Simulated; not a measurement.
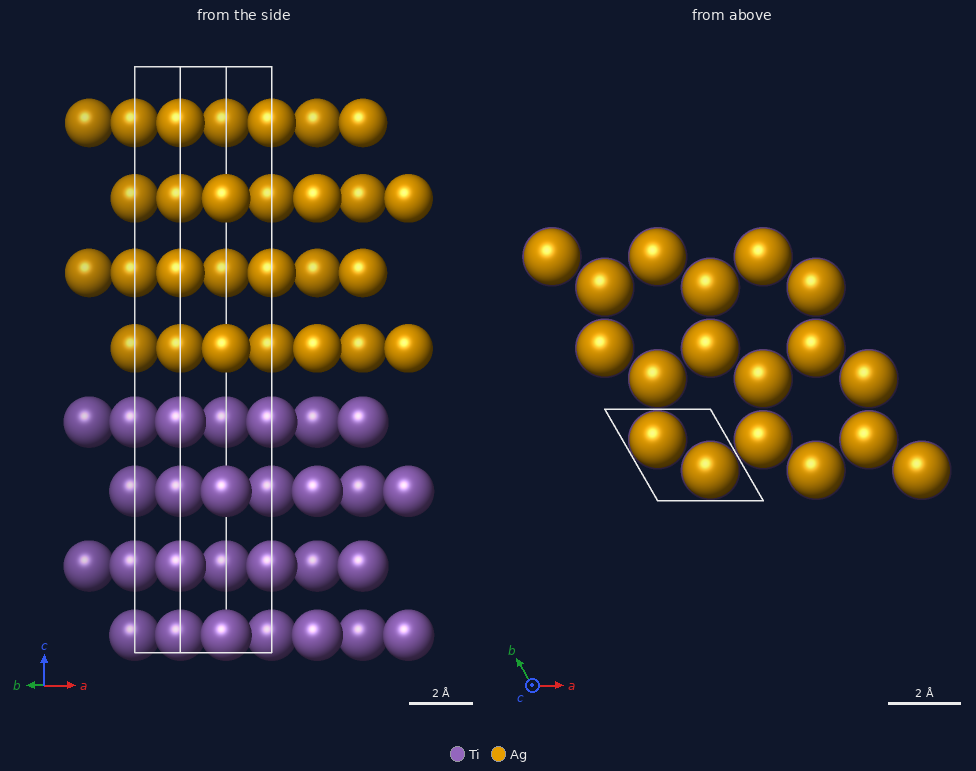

A spheres-only picture of a periodic stack of two materials, seen from the side and from above; the box is the simulation cell in a reduced setting, and 3×3 cells are drawn in the plane (a layer on the cell's face shows at both ends).

> What does the stack consist of?

Ti (0 0 1) (P6_3/mmc, 4 atoms) and Ag (0 0 1) (P6_3/mmc, 4 atoms).

> Give the in-plane cell and the period of the stack.

The in-plane vectors are 2.94 and 2.94 Å long, those of Ti, to which Ag is strained; the stack repeats after 18.9 Å.

The atoms and the stacking vector were relaxed with DFT PBE, scalar-relativistic, plane waves, PAW, the in-plane cell held. The two parents, named as they started, are listed structures, not always the stable forms, and thin layers can change their stacking on relaxation.

Timing: the PBE cell relaxation behind this (8 atoms in its input) took 65 s (wall time) on one thread of Intel Xeon 6975P-C (Granite Rapids), with a peak memory of 0.67 GiB. The host was shared, and the program was a development build.
